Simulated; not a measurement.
Consider SiF₂.

```cif
data_structure
_symmetry_space_group_name_H-M 'P 1'
_symmetry_Int_Tables_number 1
_cell_length_a 7.9960
_cell_length_b 9.1414
_cell_length_c 4.9105
_cell_angle_alpha 90.000
_cell_angle_beta 90.000
_cell_angle_gamma 90.000
_cell_volume 358.93
loop_
_atom_site_label
_atom_site_type_symbol
_atom_site_fract_x
_atom_site_fract_y
_atom_site_fract_z
_atom_site_occupancy
Si1 Si 0.89029 0.42237 0.93088 1
Si2 Si 0.89029 0.92237 0.43088 1
Si3 Si 0.39029 0.57763 0.93088 1
Si4 Si 0.39029 0.07763 0.43088 1
Si5 Si 0.60971 0.42237 0.93088 1
Si6 Si 0.60971 0.92237 0.43088 1
Si7 Si 0.10971 0.57763 0.93088 1
Si8 Si 0.10971 0.07763 0.43088 1
F1 F 0.00000 0.50000 0.62769 1
F2 F 0.00000 0.00000 0.12769 1
F3 F 0.55653 0.25734 0.87655 1
F4 F 0.55653 0.75734 0.37655 1
F5 F 0.25000 0.12263 0.73046 1
F6 F 0.25000 0.62263 0.23046 1
F7 F 0.44347 0.74266 0.87655 1
F8 F 0.44347 0.24266 0.37655 1
F9 F 0.75000 0.87737 0.73046 1
F10 F 0.75000 0.37737 0.23046 1
F11 F 0.05653 0.74266 0.87655 1
F12 F 0.05653 0.24266 0.37655 1
F13 F 0.50000 0.50000 0.62769 1
F14 F 0.50000 0.00000 0.12769 1
F15 F 0.94347 0.25734 0.87655 1
F16 F 0.94347 0.75734 0.37655 1
```

Space group Ama2.

Method: DFT LDA, scalar-relativistic, plane waves, PAW.

Question: What will maps of the valence pseudo-density and electron localisation function show?

Answer: Si–F (1.59 Å): ρ at the midpoint is about 1.2 e/Å³; the ELF peaks at about 0.80 between the atoms.

Question: Does the calculation make it a metal, or give it a gap?

Answer: It is gapped, with a Kohn–Sham gap of 3.0 eV at the computed k-points (the band edges may lie off the mesh, which would make the gap smaller).

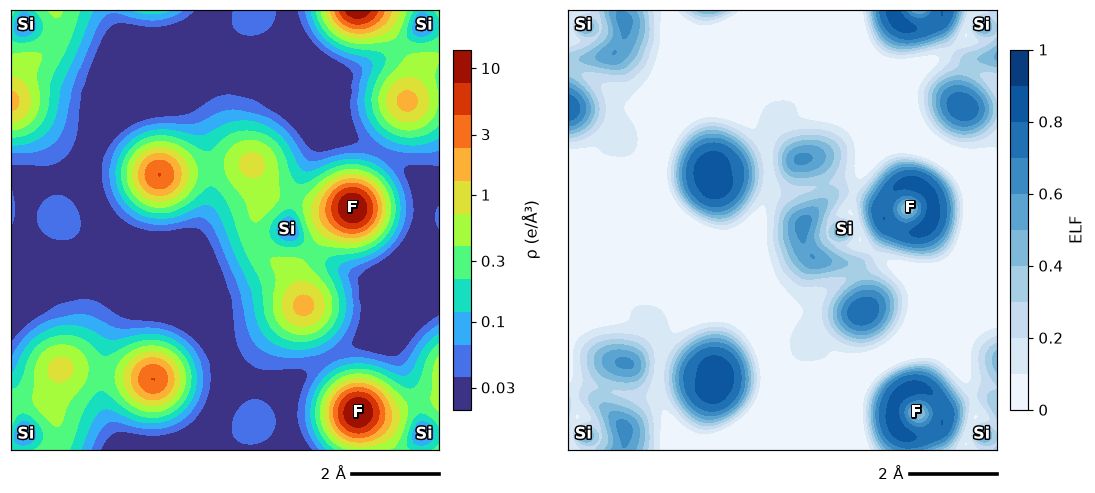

Computed valence pseudo-density and electron localisation function on the (101) plane of the conventional cell, in this order. Atoms just off the plane (Si, 0.9 Å away and F, 0.5 Å away) can leave unmarked features too.

Core electrons are frozen (PAW), and the valence fields are smoothed inside the atomic spheres.

Time and hardware: the LDA cell relaxation behind this (12 atoms in its input) took 62 s of wall time on 2 threads of Intel Xeon 6975P-C (Granite Rapids), with a peak memory of 0.59 GiB. Launch command: `dft run input.yaml --threads 2 --pin off --max-ram 5120MiB --backend cpu --events-out ev --progress --plain --runs-dir out`. The host was shared with other jobs. The program was a development build.
